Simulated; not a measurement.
## A series of single points on SnO2

System: SnO2 (C2, 3 atoms in the cell).
Method: DFT PBE, scalar-relativistic, plane waves, PAW, PAW set soft_1, no spin polarisation.

The 5 runs differ only in the geometry, by an even scaling of the cell at fixed fractional positions. The structure derives from a Materials Project entry.

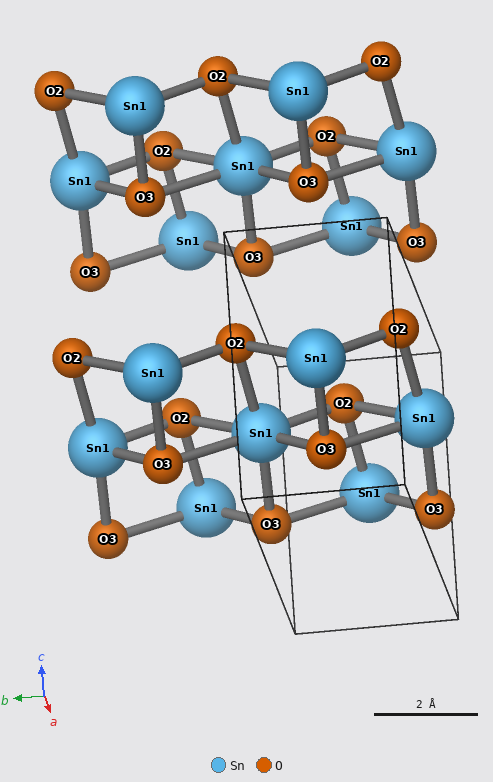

Figure 1. The structure of run 3 (ball-and-stick view of the cell 2 times as large as that of the calculation, set on its symmetry axes, repeated 1 × 2 × 2, seen at an oblique angle; atoms are numbered from 1 in the order of the input).

## Input of run 3
```yaml
crystal:
  lattice:
    - [1.616766072, 0.9334403269, 4.9182553763]
    - [-1.616766072, 0.9334403269, 4.9182553763]
    - [0.0, -1.8668806537, 4.9182553763]
  atoms:
    - { symbol: Sn, position: [0.5098364945, 0.4901635055, 0.5] }
    - { symbol: O, position: [0.1983900727, 0.2713752757, 0.2348826742] }
    - { symbol: O, position: [0.7286247243, 0.8016099273, 0.7651173258] }
basis:
  ecutwfc: 520.0
kpoints:
  mp_grid: { grid: [12, 12, 12] }
hamiltonian:
  xc: pbe
  pseudopotentials: { kind: paw, paw: { folder: soft_1 } }
scf:
  occupations: { method: gaussian, width: 0.05 }
output:
  forces: true
  stress: true
  eigenvalues: true
```

Command:
```bash
dft run input.yaml --threads 1 --pin off --max-ram 2048MiB --backend cpu --events-out ev --progress --plain --runs-dir out
```

Run 4 differs from it as follows:
```diff
-    - [1.616766072, 0.9334403269, 4.9182553763]
-    - [-1.616766072, 0.9334403269, 4.9182553763]
-    - [0.0, -1.8668806537, 4.9182553763]
+    - [1.6369756479, 0.945108331, 4.9797335685]
+    - [-1.6369756479, 0.945108331, 4.9797335685]
+    - [0.0, -1.8902166619, 4.9797335685]
```

## Results, with one run withheld

```tsv
run	volume per atom (Å³)	free energy per atom, from the lowest run given (meV)	pressure (GPa)	gap on the mesh (eV)
1	13.759	56.57	15.37	2.52
2	14.295	17.55	8.21	2.26
3	14.845	0.00	2.23	2.01
4	15.408	?	?	?
5	15.986	18.64	−6.80	1.58
```

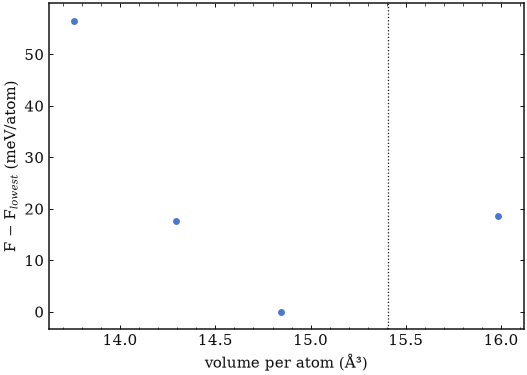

Figure 2. Free energy per atom of the runs given; the dotted line marks run 4.

Estimate the energy of run 4 from the others.

A quadratic polynomial in V^(−2/3) (the Birch–Murnaghan form), fitted to the 4 runs given, misses them by at most 0.15 meV per atom. With x = V^(−2/3) − 0.16677 Å⁻², it reads F = 3.0394 + 3254.8 x + 5.393e+05 x² (meV per atom). At run 4 it gives 0.87 meV per atom, and the run itself gives 1.18. The slope of the fit gives a pressure −dF/dV of −2.72 GPa there, and the run prints −2.72 GPa. The fit has its minimum at 15.091 Å³ per atom, where V d²F/dV² gives 136 GPa. Cell shape and fractional positions are held, so this is the stiffness under even scaling; the relaxed bulk modulus wasn't computed and can be far lower in a crystal of layers, chains or molecules like this one. The gap on the mesh goes, without turning, from 2.52 eV in run 1 to 1.58 eV in run 5; run 4 has 1.79 eV. These are gaps of this functional on this mesh, which can miss the band edges; they aren't the measured gap.

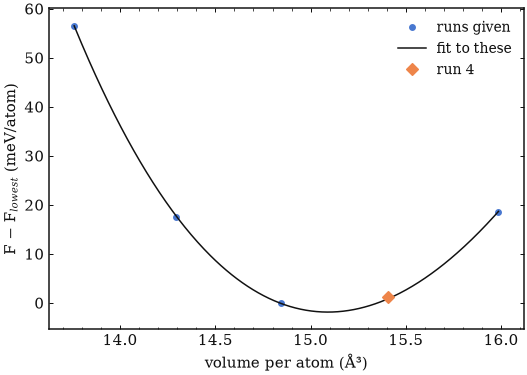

Figure 3. The fit and the withheld run.

## Output, shortened to warnings, some set-up lines, iterations and results (run 4)
```
Basis set: ecut = 520 eV, 1213 PW (Γ), FFT grids on a1−a3, a2−a3, a3, exchange–correlation on 50×50×80 points (8 copies of the dense FFT grid, shifted against one another)
Symmetry: 2 space group operations
k-points: 476 of 1728 (time reversal used)
Initial density: superposition of atomic densities (chi_scale 0.1, normalization cell, long waves kept (reshape's long-wave potential 0.12 eV rms))
[...]
SCF iter   1: F=—  HF=-7158.798724 eV  |F-HF|=—  |Δ(HF+E_count)|=         —  Δρ=5.88e-2  dr2=1.33e0  ethr=3.10e-3  ⟨swp⟩=6.2  Hψ=47989  notcnv=0
SCF iter   2: F=—  HF=-7158.491522 eV  |F-HF|=—  |Δ(HF+E_count)|=   3.07e-1  Δρ=3.08e-2  dr2=1.87e-1  ethr=3.10e-3  ⟨swp⟩=3.0  Hψ=20010  notcnv=0
SCF iter   3: F=—  HF=-7158.485085 eV  |F-HF|=—  |Δ(HF+E_count)|=   6.44e-3  Δρ=1.18e-2  dr2=6.50e-2  ethr=7.21e-4  ⟨swp⟩=2.3  Hψ=13496  notcnv=0
SCF iter   4: F=—  HF=-7158.478360 eV  |F-HF|=—  |Δ(HF+E_count)|=   6.72e-3  Δρ=3.68e-3  dr2=2.77e-3  ethr=2.50e-4  ⟨swp⟩=2.4  Hψ=15056  notcnv=0
SCF iter   5: F=—  HF=-7158.478927 eV  |F-HF|=—  |Δ(HF+E_count)|=   5.67e-4  Δρ=4.05e-4  dr2=2.75e-5  ethr=1.07e-5  ⟨swp⟩=2.3  Hψ=13265  notcnv=0
SCF iter   6: F=—  HF=-7158.478968 eV  |F-HF|=—  |Δ(HF+E_count)|=   4.14e-5  Δρ=7.25e-5  dr2=7.97e-7  ethr=1.06e-7  ⟨swp⟩=2.2  Hψ=12448  notcnv=0
SCF iter   7: F=-7158.478969 eV  HF=-7158.478969 eV  |F-HF|=2.35e-8  |Δ(HF+E_count)|=   1.16e-6  Δρ=8.27e-6  dr2=1.29e-8  ethr=3.85e-10  ⟨swp⟩=7.5  Hψ=44585  notcnv=0
SCF 1 converged in 7 iterations: F = -7158.478969 eV  dr2 = 1.29e-8
SCF converged after 7 iterations
Free energy (F): -7158.478969 eV
Harris-Foulkes:  -7158.478969 eV  (|F-HF|=2.35e-8)
Internal energy: -7158.478969 eV  (E = F + TS)
E sigma→0 (E₀):  -7158.478969 eV
Fermi energy:    6.191989 eV
--- Per-component energies (eV) ---
  E_band       = -152.200776
  E_kinetic    = 503.836352
  E_local      = -2273.328145  (includes V_loc(G=0)·N_el)
  E_nonlocal   = 249.662827
  E_hartree    = 1021.465941
  E_xc         = -267.207062
  E_vxc        = -260.839894  (∫ρ·V_xc dr)
  E_paw        = -4697.997844  (= ΣΔE_a)
  E_vpaw       = -414.465069  (= ΣTr[D̂ρ^β])
  E_aug_tail   = 0.000514  (compensation charges beyond the density's cutoff)
  E_ewald      = -1694.911552
  E_smearing   = -0.000000  (= −TS)
  E_closure    = 0.000000  (closes the sum)
  Σ components = -7158.478969   (vs F -7158.478969, Δ=0.00e0)
--- Forces (eV/Å), atoms counted from 1 ---
  atom   1  Sn    -1.79736538     0.00000000     0.00000000
  atom   2  O      0.89868604     0.26772927    -0.13536948
  atom   3  O      0.89868604    -0.26772927     0.13536948
  max |Σ_I F_I| component: 6.71e-6 eV/Å
--- Stress (GPa, compression-positive) ---
       -2.554262       0.000000       0.000000
        0.000000      -4.527835       1.886408
        0.000000       1.886408      -1.091689
  P = ⅓ Tr σ = -2.7246 GPa (-27.246 kbar)
```

Run times: 5 timed runs behind this (PBE single point; inputs of 3 atoms) needed 40 to 48 s of wall time each (median 46 s), on one thread of Arm Neoverse V1. The hosts were shared with other jobs. The program was a development build.
